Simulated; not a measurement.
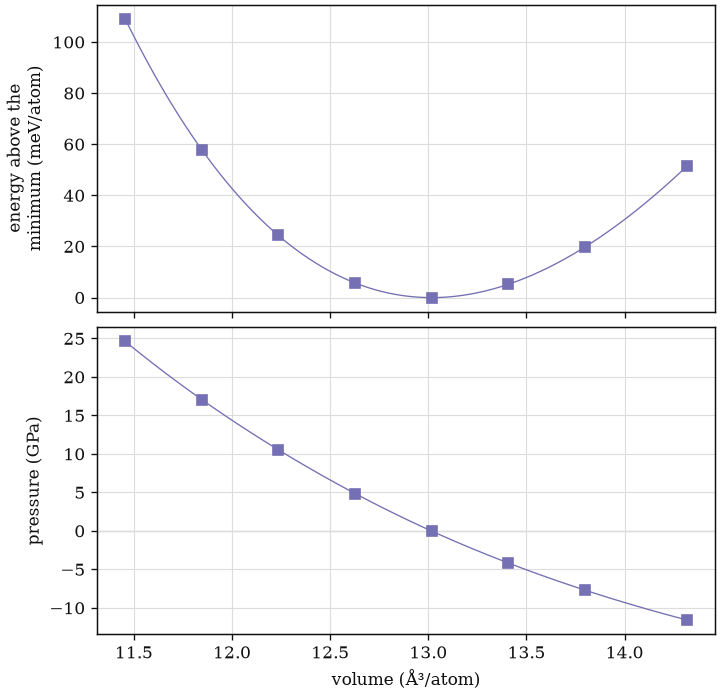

Figure. Energy above the minimum and pressure against volume for Ti₂C, space group Fd-3m (No. 227).

A third-order Birch–Murnaghan fit gives V0 = 13.02 Å³/atom, B0 = 150 GPa and B′ = 4.2. The energy above the minimum is 109.0 meV/atom at volume 11.455 Å³/atom and 51.5 meV/atom at 14.319 Å³/atom; the lowest computed point is at volume 13.017 Å³/atom (0.0 meV/atom), and no other minimum shows. The pressure falls from 24.63 GPa at volume 11.455 Å³/atom to −11.59 GPa at 14.319 Å³/atom, and changes sign near 13.01 Å³/atom. The solid is metallic at every point.

Calculation: third-order Birch-Murnaghan fit to density functional energies at scaled volumes of the given relaxed cell, shape and atoms relaxed at each volume; energies count from the fitted minimum; plane waves with PAW datasets, Γ-centred k mesh. Level: PBEsol, no spin polarisation.

wave cutoff 420 eV; k mesh 8×8×8; occupations Gaussian; smearing width 0.1 eV.

The given structure:
```cif
data_structure
_symmetry_space_group_name_H-M 'P 1'
_symmetry_Int_Tables_number 1
_cell_length_a 6.0452
_cell_length_b 6.0452
_cell_length_c 6.0452
_cell_angle_alpha 60.000
_cell_angle_beta 60.000
_cell_angle_gamma 60.000
_cell_volume 156.21
loop_
_atom_site_label
_atom_site_type_symbol
_atom_site_fract_x
_atom_site_fract_y
_atom_site_fract_z
_atom_site_occupancy
Ti1 Ti 0.85727 0.38091 0.38091 1
Ti2 Ti 0.38091 0.38091 0.38091 1
Ti3 Ti 0.38091 0.38091 0.85727 1
Ti4 Ti 0.86909 0.39273 0.86909 1
Ti5 Ti 0.86909 0.86909 0.86909 1
Ti6 Ti 0.39273 0.86909 0.86909 1
Ti7 Ti 0.86909 0.86909 0.39273 1
Ti8 Ti 0.38091 0.85727 0.38091 1
C1 C 0.62500 0.62500 0.62500 1
C2 C 0.12500 0.62500 0.62500 1
C3 C 0.62500 0.62500 0.12500 1
C4 C 0.62500 0.12500 0.62500 1
```

Wall times with 12 atoms in the input, where recorded: PBEsol relaxation (7 runs), 31 to 51 s each on 2 threads of Arm Neoverse V1; PBEsol cell relaxation, 3.5 min on 2 threads of Intel Xeon at 2.5 GHz (Skylake/Cascade Lake). Launch command: `dft run input.yaml --threads 2 --pin off --max-ram 5120MiB --backend cpu --events-out ev --progress --plain --runs-dir out`. This isn't a like-for-like benchmark. The hosts were shared, so the times are rough. The program was a development build.
